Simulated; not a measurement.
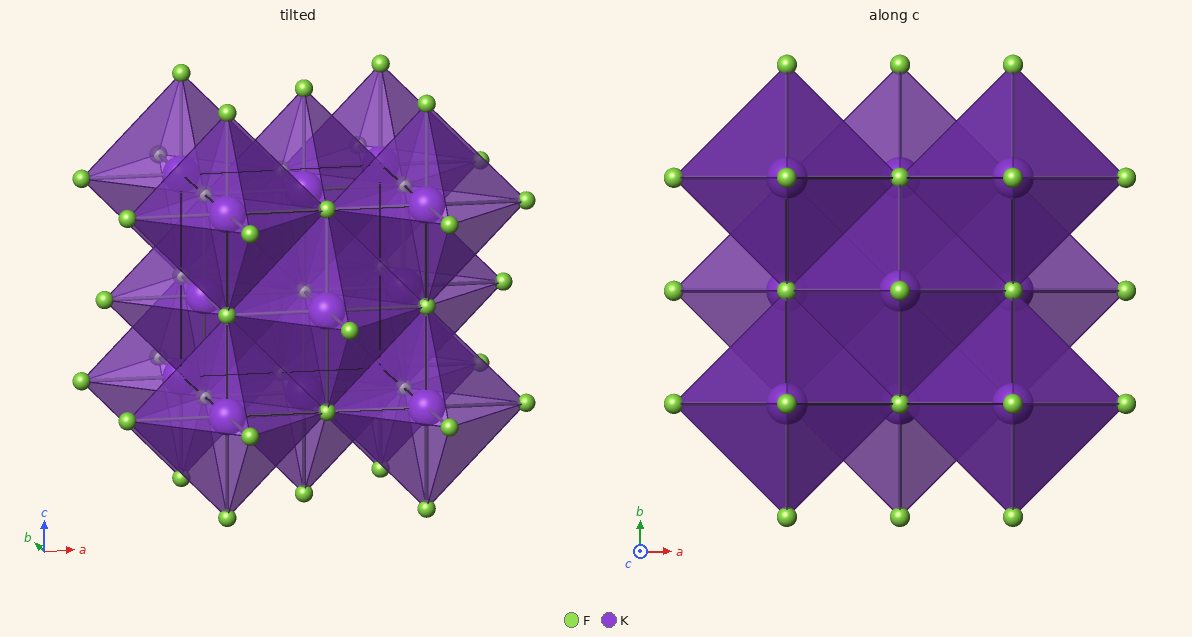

A polyhedral picture of a crystal structure, seen slightly off an axis and along the c axis. The parallelepiped is the drawn cell (a repeat of the simulation cell). Some atoms of the next cells are drawn as well. Cell: a = 5.294 Å, b = 5.294 Å, c = 5.347 Å, α = 90.00°, β = 90.00°, γ = 90.00°.

Its composition is KF. Strictly the space group is I4/mmm (No. 139, within 0.01 Å). It is a distorted form of a face-centred cubic structure, space group Fm-3m (No. 225) within 0.25 Å: rock salt (NaCl type). Content of the cell: 4 K, 4 F (Z = 4). The polyhedra are KF6 octahedra; they share corners and edges. Around each F lie six K in an octahedral arrangement at about 2.6 Å. K is coordinated by six F in an octahedral arrangement at about 2.6 Å. The bonds build a three-dimensional framework.

Starting structure: a structure as deposited in the Crystallography Open Database. The cell was then strained or its atoms displaced on purpose. It went into a calculation with the program.

The run behind this (2 atoms in its input) needed 9.3 s of wall time on one thread of Arm Neoverse V2, with a peak memory of 0.31 GiB. Command: `dft run input.yaml --threads 1 --pin off --max-ram 3072MiB --backend cpu --events-out ev --progress --plain --runs-dir out`. The host was shared with other jobs. The program was a development build.
